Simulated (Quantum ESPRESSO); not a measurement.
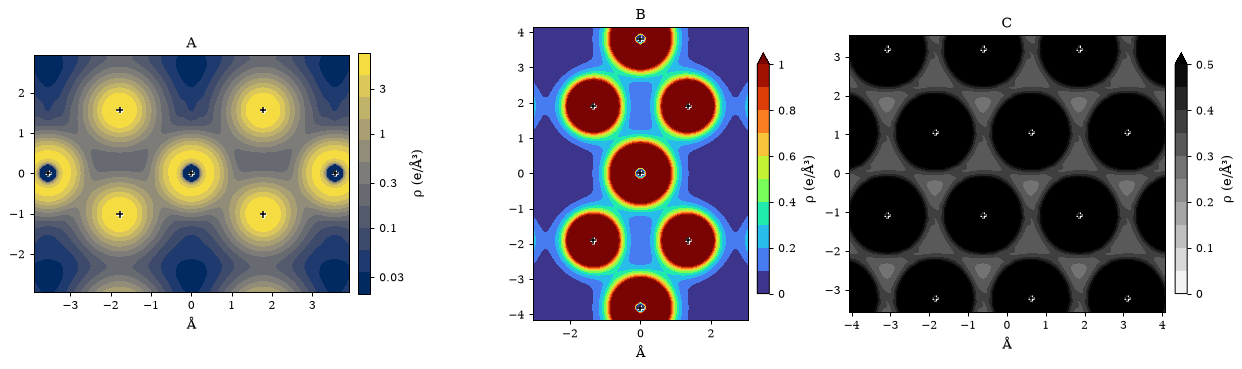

The valence electron density of 3 systems, each on a plane through atoms (crosses mark nuclei in the plane).

The calculation used Quantum ESPRESSO 7.5, Kohn-Sham DFT of a periodic cell, PBEsol, GBRV 1.5 PBEsol.

System 1: CdF$_{2}$, the (011) plane of the conventional cell. Space group Fm-3m.

System 2: Co, the (001) plane of the conventional cell. Space group P6₃/mmc; a cell that goes back to a database of computed crystals (as listed there, or changed since), not necessarily the ambient phase; computed pressure about −5 GPa in this cell; spin-polarised.

System 3: HfO$_{2}$, the (010) plane of the conventional cell. Space group P4₂/nmc; a cell that goes back to a database of computed crystals (as listed there, or changed since), not necessarily the ambient phase.

```xyz
6
Lattice="3.5580 0.0000 0.0000 0.0000 3.5580 0.0000 0.0000 0.0000 5.1719" Properties=species:S:1:pos:R:3 pbc="T T T"
Hf    0.0000    0.0000    0.0000
Hf    1.7790    1.7790    2.5859
O     0.0000    1.7790    1.0199
O     1.7790    0.0000    1.5660
O     1.7790    0.0000    4.1519
O     0.0000    1.7790    3.6059
```

**Which map belongs to which system?**

Panel A is system 3, HfO$_{2}$: the plane holds Hf and O. Hf–O (2.05 Å): ρ is about 0.72 e/Å³ halfway. Panel B is system 1, CdF$_{2}$: the plane holds Cd and F. Cd–F (2.33 Å): ρ at the midpoint is about 0.31 e/Å³. Panel C is system 2, Co: the plane holds Co. Co–Co (2.47 Å): the density is about 0.36 e/Å³ at the midpoint.

Cost: 3 timed runs behind this (PBEsol single point; inputs of 2 to 6 atoms) took 9.4 to 46 s of wall time each, on 2 MPI ranks of Arm Neoverse V1 or Arm Neoverse V2. The hosts were shared, so the times are rough.
